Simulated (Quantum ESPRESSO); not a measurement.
**Energy of Ga along an even scaling of the cell**

System: Ga (I4/mmm, 1 atom in the cell).
Method: Kohn-Sham DFT of a periodic cell, PBE, SSSP 1.3 efficiency PBE, no spin polarisation (Quantum ESPRESSO 7.5).

The 7 runs differ only in the geometry, by an even scaling of the cell at fixed fractional positions. The structure derives from a Materials Project entry.

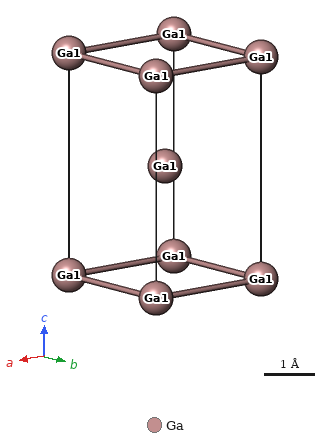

Figure 1. The structure of run 4 (ball-and-stick view of the cell 2 times as large as that of the calculation, set on its symmetry axes, seen at an oblique angle; atoms are numbered from 1 in the order of the input).

**Input of run 4**
```
&CONTROL
  calculation = 'scf'
  prefix = 'pwscf'
  outdir = './tmp'
  pseudo_dir = './pseudo'
  tprnfor = .true.
  tstress = .true.
  disk_io = 'nowf'
/
&SYSTEM
  ibrav = 0
  nat = 1
  ntyp = 1
  ecutwfc = 70
  ecutrho = 560
  nbnd = 12
  occupations = 'smearing'
  smearing = 'fd'
  degauss = 0.00367493
/
&ELECTRONS
  conv_thr = 2d-10
  electron_maxstep = 120
  mixing_beta = 0.5
/
ATOMIC_SPECIES
Ga    69.7230 Ga.pbe-dn-kjpaw_psl.1.0.0.UPF
CELL_PARAMETERS angstrom
  -1.3843987196    1.3843987196    2.3112238365
   1.3843987196   -1.3843987196    2.3112238365
   1.3843987196    1.3843987196   -2.3112238365
ATOMIC_POSITIONS crystal
Ga     0.0000000000    0.0000000000    0.0000000000
K_POINTS automatic
13 13 13 0 0 0
```

Command:
```bash
OMP_NUM_THREADS=1 pw.x -in pw.in > pw.out
```

Run 2 differs from it as follows:
```diff
-  -1.3843987196    1.3843987196    2.3112238365
-   1.3843987196   -1.3843987196    2.3112238365
-   1.3843987196    1.3843987196   -2.3112238365
+  -1.3656883352    1.3656883352    2.2799872528
+   1.3656883352   -1.3656883352    2.2799872528
+   1.3656883352    1.3656883352   -2.2799872528
```

**Results, with one run withheld**

```tsv
run	volume per atom (Å³)	free energy per atom, from the lowest run given (meV)	pressure (GPa)
1	16.655	50.39	8.15
2	17.010	?	?
3	17.364	20.99	4.74
4	17.718	11.57	3.31
5	18.073	5.17	2.05
6	18.427	1.42	0.94
7	18.781	0.00	−0.02
```

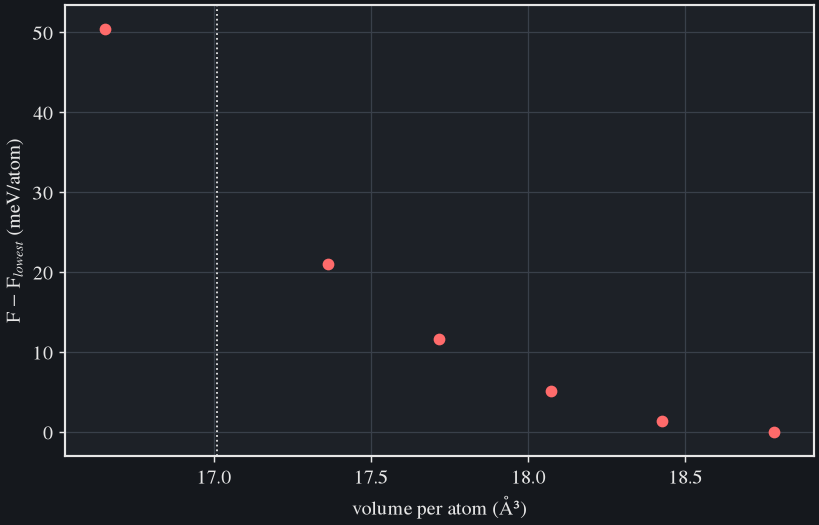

Figure 2. Free energy per atom of the runs given; the dotted line marks run 2.

Fit the runs given and predict run 2.

A cubic polynomial in V^(−2/3) (the Birch–Murnaghan form), fitted to the 6 runs given, misses them by at most 0.02 meV per atom. With x = V^(−2/3) − 0.14661 Å⁻², it reads F = 9.574 + 3627.1 x + 3.5187e+05 x² + 1.7235e+06 x³ (meV per atom). At run 2 it gives 33.75 meV per atom, and the run itself gives 33.78. The slope of the fit gives a pressure −dF/dV of 6.61 GPa there, and the run prints 6.35 GPa. The two needn't agree exactly: the fit is approximate, and the printed stress carries an error of its own. The fit has no minimum inside this range.

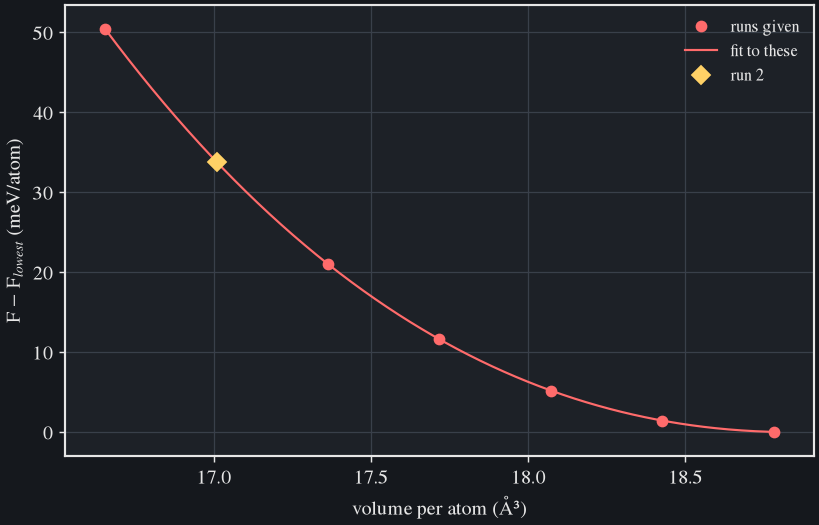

Figure 3. The fit and the withheld run.

**Some lines of the output (run 2)**
```
[...]
     total energy              =    -277.92194456 Ry
     total energy              =    -277.92378534 Ry
     total energy              =    -277.92163591 Ry
     total energy              =    -277.92265589 Ry
     total energy              =    -277.92268507 Ry
     total energy              =    -277.92268481 Ry
     total energy              =    -277.92268480 Ry
     total energy              =    -277.92268493 Ry
     total energy              =    -277.92268497 Ry
     the Fermi energy is    11.1844 ev
!    total energy              =    -277.92268497 Ry
     The total energy is F=E-TS. E is the sum of the following terms:
     Computing stress (Cartesian axis) and pressure
          total   stress  (Ry/bohr**3)                   (kbar)     P=       63.49
```

Timing: 7 timed runs behind this (PBE single point) needed 68 s to 1.7 min of wall time each (median 73 s), on one thread of Intel Xeon Platinum 8488C (Sapphire Rapids). The hosts were shared with other jobs.
